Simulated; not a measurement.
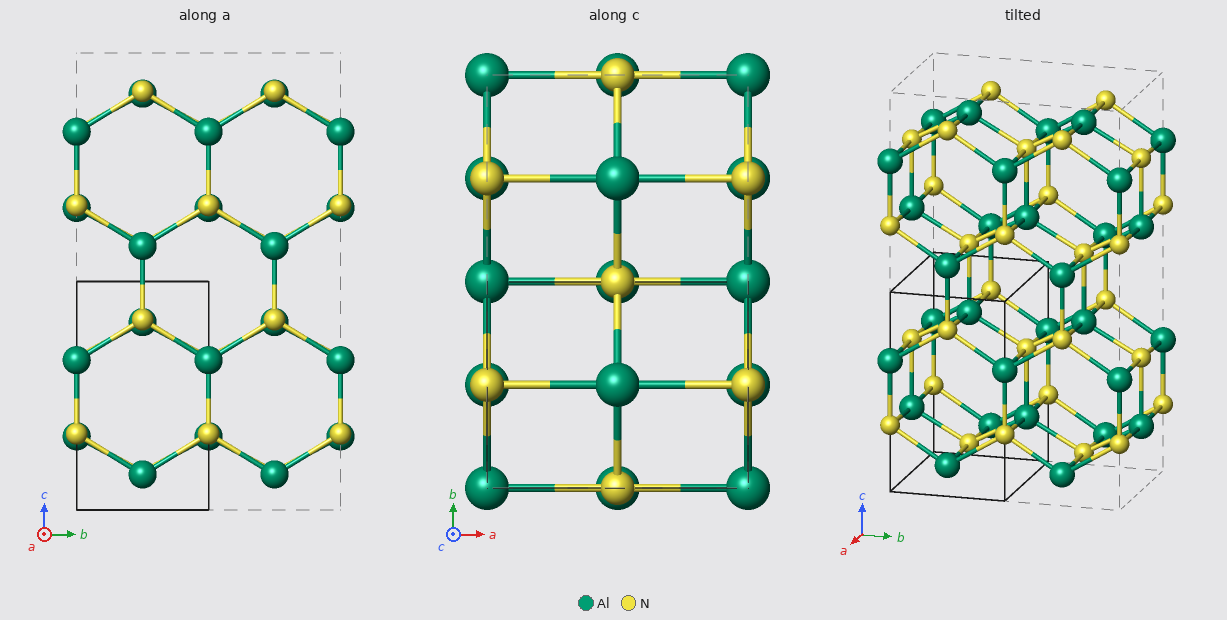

View along the a axis, along the c axis and slightly off an axis, drawn as a ball-and-stick model. A 1×2×2 array of cells is drawn; the conventional unit cell has the solid edges. Cell: a = 4.188 Å, b = 3.312 Å, c = 5.737 Å, α = 90.00°, β = 90.00°, γ = 90.00°.

Formula: AlN. Space group: Amm2 (No. 38). Lattice: base-centred orthorhombic. Counting shared atoms by their share gives 4 Al, 4 N, or 8 atoms. The coordination shell of Al holds five N in a distorted trigonal bipyramidal arrangement at about 1.8 to 2.1 Å. N sits among five Al in a distorted trigonal bipyramidal arrangement at about 1.8 to 2.1 Å. The bonds build a three-dimensional framework.

The cell started as a structure listed in the Materials Project. The cell was then strained or its atoms displaced on purpose. The program was used for an electronic-structure calculation on it.

At this level of theory the cell isn't at rest (force components up to 0.9 eV/Å), so its distances can differ from those at equilibrium, the more so the softer the solid.

Run time: the PBEsol single point behind this (4 atoms in its input) took 6.9 s on one thread of Arm Neoverse V2, with a peak memory of 0.36 GiB. Launch command: `dft run input.yaml --threads 1 --pin off --max-ram 2560MiB --backend cpu --events-out ev --progress --plain --runs-dir out`. The host was shared, so the time is rough. The program was a development build.
